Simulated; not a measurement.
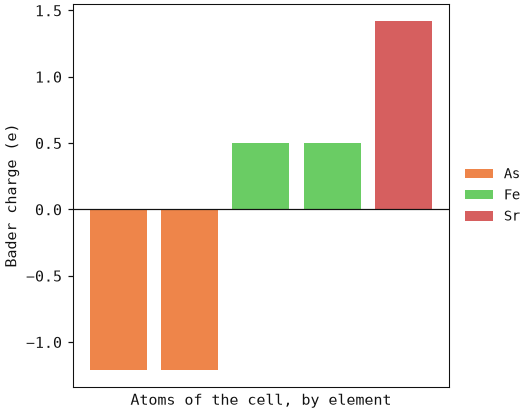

Bader charges of the atoms (positive: electrons lost).

System: SrFe2As2, space group I4/mmm, 5 atoms in the cell.

DFT r2SCAN, scalar-relativistic, plane waves, PAW, spin-polarised, 10×10×10 k mesh, 500 eV cutoff, Gaussian smearing of 0.1 eV.

Question: What are the charges by element?

Answer: The Bader charges are Sr +1.42 e, Fe +0.50 e and As −1.21 e. Summed over the cell, Sr gives up most (1.4 e) and As takes most (2.4 e).

The run may have settled in a state above the lowest, so this need not be the ground state.

The run behind this (3 SCF iterations) took 3.2 min (wall time) on one thread of Intel Xeon 6975P-C (Granite Rapids). Shared host; development build.
